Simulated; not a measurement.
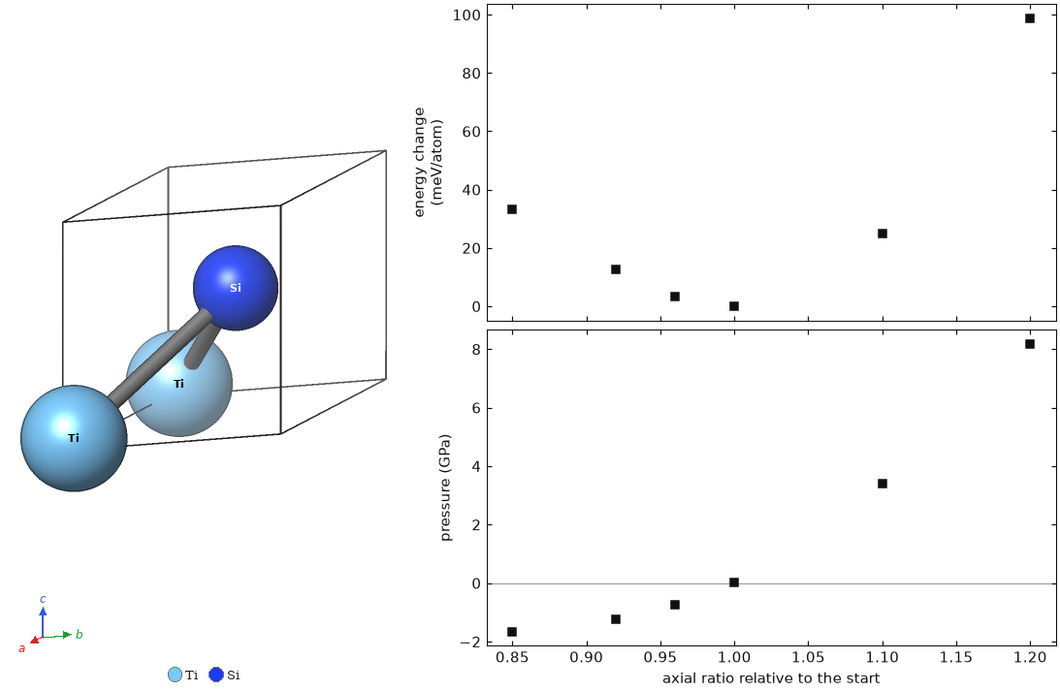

Plotted: energy change and pressure against relative axial ratio for TiSi, space group Cmmm (No. 65). The cell is drawn beside the plot.

Starting cell:
```xyz
2
Lattice="3.8128 0.0000 0.0000 0.0000 1.8165 2.0763 0.0000 -1.8165 2.0763" Properties=species:S:1:pos:R:3 pbc="T T T"
Ti    0.0000    0.0000    0.2090
Si    1.9064    0.0000    2.2888
```

Computed with an electronic-structure code: deformation of a crystal at fixed volume, lengths along the axis scaled against those across it, fractional coordinates fixed, by plane-wave density functional theory with PAW datasets, free energies less that of the undisturbed cell, pressure positive in compression; scalar-relativistic. Level: r2SCAN, no spin polarisation.

- wave cutoff: 500 eV
- k mesh: 18×24×24
- occupations: Gaussian
- smearing width: 0.15 eV
- k shift: (0, 0, 0) (mesh steps)
- start: relaxed
- path: axial
- axis direction: (0, 0, 1) (Cartesian unit vector)

> At which relative axial ratio is the energy change least?

The lowest computed point is at relative axial ratio 1.00 (0.00 meV/atom).

> How does the pressure vary with relative axial ratio?

It rises from −1.654 GPa at relative axial ratio 0.85 to 8.178 GPa at 1.20, and changes sign near 1.00.

Limits of the calculation: the atomic fractions, and in a volume scan the shape, are frozen while scaling, which makes layered, chain and framework solids too stiff.

Time and hardware: 6 of the runs behind this (r2SCAN single point; inputs of 2 atoms) took 79 to 98 s of wall time each (median 87 s), on one thread of Intel Xeon at 2.7 GHz. Launch command: `dft run input.yaml --threads 1 --pin off --max-ram 2560MiB --backend cpu --events-out ev --progress --plain --runs-dir out`. The hosts were shared with other jobs. The program was a development build.
